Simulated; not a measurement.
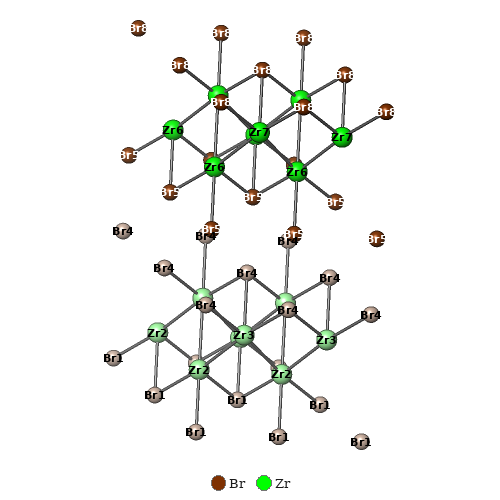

The system is a bilayer of two ZrBr sheets (8 atoms in the cell); the picture shows the structure at the first grid point; the lower layer is drawn fainter. The upper layer of a bilayer is slid over the lower one; relaxed at each slide: the heights of all atoms; the origin of the map has Br5 above Br4. Places are given modulo a cell vector. The map is drawn in real space over the plane of the slide. The scan uses a 6 × 6 grid; 9 points were computed and 21 follow by symmetry. At 6 points there is no value. Energies are in meV/Å², from the lowest grid point. All numbers below come from an electronic-structure code, DFT PBE+D3(BJ), scalar-relativistic, plane waves, PAW. Settings: cutoff 420 eV, k-mesh 12×12×1, gaussian smearing 0.1 eV, no spin polarisation.

Its coordinates:

```yaml
crystal:
  lattice:
    - [3.49038, 0.00000, 0.00000]
    - [-1.74519, 3.02276, 0.00000]
    - [0.00000, 0.00000, 29.75698]
  atoms:
    - { symbol: Br, position: [0.00000, 0.00000, 0.15123] }
    - { symbol: Zr, position: [0.33334, 0.66668, 0.21494] }
    - { symbol: Zr, position: [0.66667, 0.33334, 0.29340] }
    - { symbol: Br, position: [0.00000, 0.00000, 0.35697] }
    - { symbol: Br, position: [0.00000, 0.00000, 0.47954] }
    - { symbol: Zr, position: [0.33334, 0.66668, 0.54312] }
    - { symbol: Zr, position: [0.66667, 0.33334, 0.62157] }
    - { symbol: Br, position: [0.00000, 0.00000, 0.68529] }
```

Range: slide of the upper layer along the first cell vector from 0.000 to 0.833; slide of the upper layer along the second cell vector from 0.000 to 0.833.

**Predict the map.**

The lowest grid point is at (4/6, 2/6) of the cell vectors. The highest grid point, (0/6, 0/6) of the cell vectors, lies 4.67 meV/Å² above the lowest. Facing atoms of the upper layer at the lowest point: Br above Zr of a deeper plane, the Zr behind them above Br; at the highest: Br above Br, the Zr behind them above Zr. The relaxed distance between the facing planes is 3.23 Å at the lowest and 3.65 Å at the highest point.

```
second ↓, first →   0/6   1/6   2/6   3/6   4/6   5/6
              5/6  4.09  2.92  1.03  1.03  2.92  4.09
              4/6  2.36  1.03  0.12  1.03  2.36  2.86
              3/6  0.95  1.03  1.03  0.95     –     –
              2/6  2.36  2.92  2.36     –  0.00     –
              1/6  4.09  4.09  2.86     –     –  2.86
              0/6  4.67  4.09  2.36  0.95  2.36  4.09
```

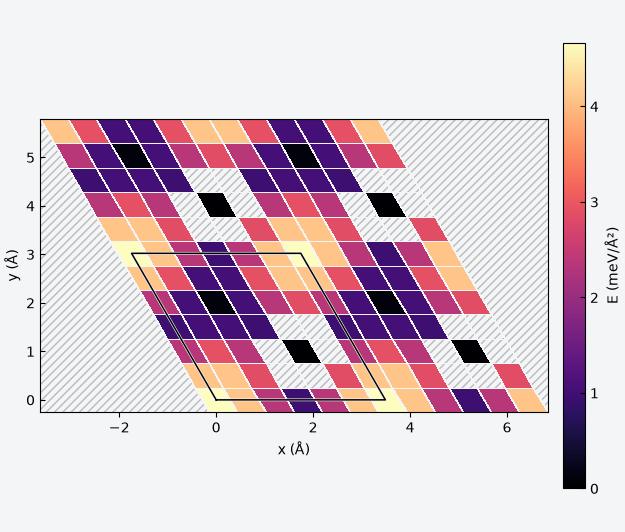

Drawn: one coloured cell a grid point, the outline of one cell of the 2 × 2 shown, hatched blanks where no value was computed.

Each point was launched as `dft run input.yaml --threads 1 --pin off --max-ram 3072MiB --backend cpu --events-out ev --progress --plain --runs-dir out`. Time for the 9 points that were run: 48 min on 1 thread of Intel(R) Xeon(R) Platinum 8488C (Sapphire Rapids) (shared host).
